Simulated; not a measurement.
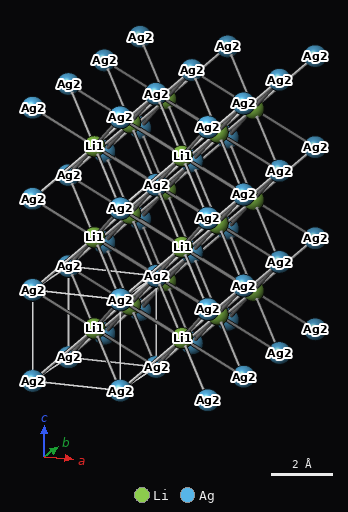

Starting structure of a crystal of LiAg (set up in Pm-3m). Style: ball-and-stick. Shown: the cell of the calculation, repeated 2 × 3 × 3 with one cell outlined, slightly off an axis.

All numbers below come from DFT PBEsol, scalar-relativistic, plane waves, PAW.

Input file:
```yaml
crystal:
  lattice:
    - [3.12274033, 0.0, 0.0]
    - [0.0, 3.12274033, 0.0]
    - [0.0, 0.0, 3.12274033]
  atoms:
    - { symbol: Li, position: [0.5, 0.5, 0.5] }
    - { symbol: Ag, position: [0.0, 0.0, 0.0] }
basis:
  ecutwfc: 420
kpoints:
  mp_grid: { grid: [14, 14, 14] }
hamiltonian:
  xc: pbesol
scf:
  occupations: { method: gaussian, width: 0.1 }
output:
  forces: true
  stress: true
  eigenvalues: true
relax:
  adjacent_minimum: "off"
  f_tol: 0.005
  max_steps: 80
  cell: { stress_tol: 0.05 }
```

Run as
```bash
dft run input.yaml --threads 1 --pin off --max-ram 2560MiB --backend cpu --events-out ev --progress --plain --runs-dir out
```

> Where does the relaxation end?

Over 1 accepted move (2 points after the start) the energy falls by 0.4 meV per atom. All forces vanish by symmetry, so only the cell relaxes. The pressure goes from −0.62 to 0.03 GPa. The SCF was repeated once at an unchanged geometry on a basis and grid sized afresh for the cell, which shifted the energy by less than 0.05 meV per atom at most. No atom moves by more than 0.005 Å relative to the cell. Cell: a = b = c 3.123 → 3.108 Å (−0.5 %). Volume −1.4 %. Among the contacts that change: Li1–Ag2 2.704 → 2.692 Å. The space group stays Pm-3m (No. 221). The run took 18 s on 1 thread of Arm Neoverse N1, on a shared host, peak memory 0.34 GiB.
